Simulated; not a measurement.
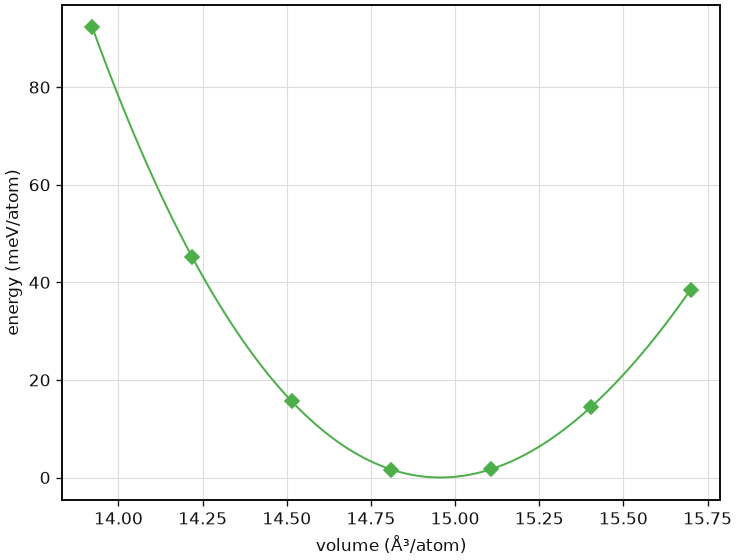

The picture above shows the energy against volume for Re, space group P6_3/mmc (No. 194).

Starting cell:
```
CELL_PARAMETERS angstrom
2.76639 0.00000 0.00000
-1.38319 2.39576 0.00000
0.00000 0.00000 8.93885
ATOMIC_POSITIONS crystal
Re 0.66667 0.33333 0.75000
Re 0.00000 0.00000 0.50000
Re 0.33333 0.66667 0.25000
Re 0.00000 0.00000 0.00000
```

Calculation: plane-wave DFT, no spin polarisation; energies at scaled volumes of the given cell, shape and fractions fixed, counted from the fit's minimum, third-order Birch-Murnaghan fit. Level: PBE.

```csv
setting,value
k mesh,11×11×3
occupations,Fermi–Dirac
smearing width,0.05 eV
potentials,NC
wave cutoff,979.6 eV
density cutoff,3918 eV
```

From this curve and the settings, what does the calculation give for the pressure at the same points?

The pressure falls from 30.49 GPa at volume 13.92 Å³/atom to −15.85 GPa at 15.70 Å³/atom, and changes sign near 14.96 Å³/atom.

| volume (Å³/atom) | pressure (GPa) |
| --- | --- |
| 13.92 | 30.49 |
| 14.22 | 20.57 |
| 14.51 | 11.65 |
| 14.81 | 3.63 |
| 15.11 | −3.58 |
| 15.40 | −10.05 |
| 15.70 | −15.85 |

Keep in mind: the atomic fractions, and in a volume scan the shape, are frozen while scaling, which makes layered, chain and framework solids too stiff.

The PBE equation of state behind this (4 atoms in its input) took 48 s of wall time on 2 threads of Arm Neoverse V1. The host was shared, so the time is rough. The program was a development build.
